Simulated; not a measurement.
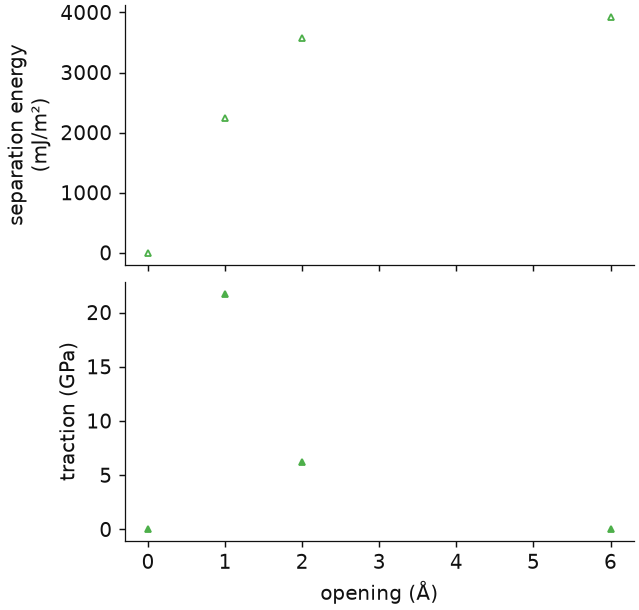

The figure shows the separation energy and traction against opening for SiNi, space group Pnma (No. 62).

Structure:
```
CELL_PARAMETERS angstrom
-5.15409 0.00000 0.00000
0.00000 -3.37549 0.00000
0.00000 0.00000 11.23943
ATOMIC_POSITIONS crystal
Si 0.67875 0.25000 0.54204
Si 0.67875 0.25000 0.04204
Si 0.82125 0.75000 0.79204
Si 0.82125 0.75000 0.29204
Si 0.17875 0.25000 0.70796
Si 0.17875 0.25000 0.20796
Si 0.32125 0.75000 0.95796
Si 0.32125 0.75000 0.45796
Ni 0.99178 0.75000 0.59424
Ni 0.99178 0.75000 0.09424
Ni 0.50822 0.25000 0.84424
Ni 0.50822 0.25000 0.34424
Ni 0.49178 0.75000 0.65576
Ni 0.49178 0.75000 0.15576
Ni 0.00822 0.25000 0.90576
Ni 0.00822 0.25000 0.40576
```

Calculation: rigid opening of a crystal across a plane by lengthening cell vector c along the normal, one cut a cell, unrelaxed, by plane-wave density functional theory with PAW datasets, free energies less that of the undisturbed cell; scalar-relativistic. Level: PBE, no spin polarisation.

```
          setting                          value
      wave cutoff                         420 eV
           k mesh                         8×11×4
      occupations                       Gaussian
   smearing width                        0.15 eV
          k shift         (0, 0, 0) (mesh steps)
            start                        relaxed
height of the cut  0 (fraction of cell vector c)
```

The points at opening 0.5 Å and 3.0 Å are left out of the plot. What values does the calculation give there?

```csv
opening (Å),separation energy (mJ/m²),traction (GPa)
0.5,953.7,27.62
3.0,3861.9,1.04
```

Caveats: no spin polarisation, a magnetic state may lie lower.

Cost: 6 of the runs behind this (PBE single point; inputs of 16 atoms) took 70 s to 2.1 min of wall time each (median 93 s), on 2 threads of Arm Neoverse V2. Launch command: `dft run input.yaml --threads 2 --pin off --max-ram 5120MiB --backend cpu --events-out ev --progress --plain --runs-dir out`. The hosts were shared, so the times are rough. The program was a development build.
